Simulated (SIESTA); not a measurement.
System: WO₃ (space group Pm-3m).

Method: DFT in numerical atomic orbitals with pseudopotentials, no spin polarisation; energies at scaled volumes of the given cell, shape and fractions fixed, counted from the fit's minimum, third-order Birch-Murnaghan fit (SIESTA 5.4.2). All runs: no spin polarisation.

```json
{"setting": "k mesh", "value": "7×7×7"}
{"setting": "occupations", "value": "Fermi–Dirac"}
{"setting": "smearing width", "value": "0.05 eV"}
{"setting": "potentials", "value": "PseudoDojo 0.4 standard, converted to PSML, two zetas on semicore shells"}
```

Predict the pressure against volume, with one curve for each functional. The cases: PBEsol; LDA.

The fitted equilibrium volumes, smallest first, are LDA 13.853, PBEsol 14.156 Å³/atom. The fitted bulk moduli, smallest first, are PBEsol 236.2, LDA 249.4 GPa. For PBEsol, the pressure falls from 25.45 GPa at volume 12.96 Å³/atom to −6.99 GPa at 14.61 Å³/atom, and changes sign near 14.16 Å³/atom. For LDA, the pressure falls from 19.34 GPa at volume 12.96 Å³/atom to −11.79 GPa at 14.61 Å³/atom, and changes sign near 13.85 Å³/atom.

PBEsol:
```csv
volume (Å³/atom),pressure (GPa)
12.96,25.45
13.23,18.43
13.51,12.22
13.79,6.66
14.06,1.64
14.34,-2.89
14.61,-6.99
```

LDA:
```csv
volume (Å³/atom),pressure (GPa)
12.96,19.34
13.23,12.59
13.51,6.62
13.79,1.21
14.06,-3.58
14.34,-7.95
14.61,-11.79
```

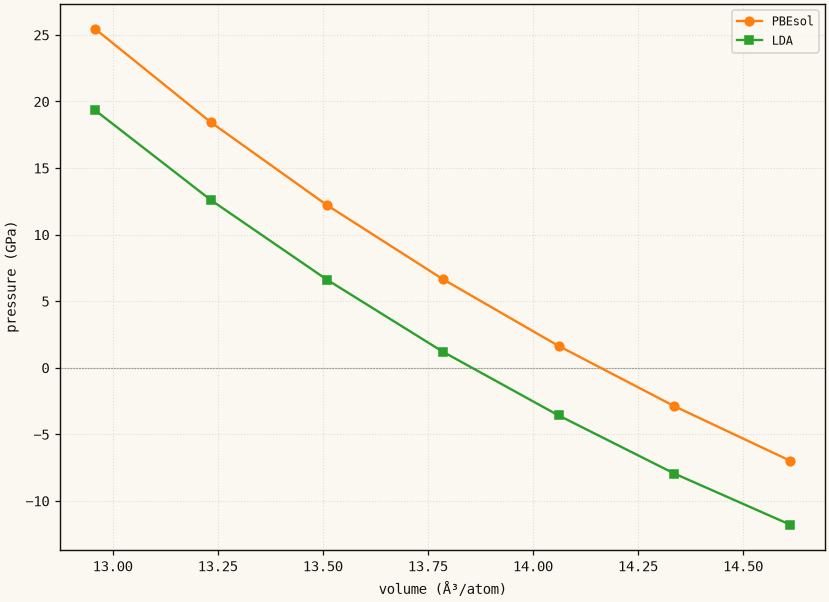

Limits of the calculation: mulliken charges of long orbitals; short basis over semicore shells.

Wall times with 4 atoms in the input: LDA single point (7 runs), 34 to 42 s each; PBEsol single point (7 runs), 40 to 53 s each; LDA equation of state, 4.4 min; PBEsol equation of state, 5.5 min. They ran on one thread of Arm Neoverse V2 or Intel Xeon 6975P-C (Granite Rapids). This isn't a like-for-like benchmark. The hosts were shared with other jobs, which can slow a run.
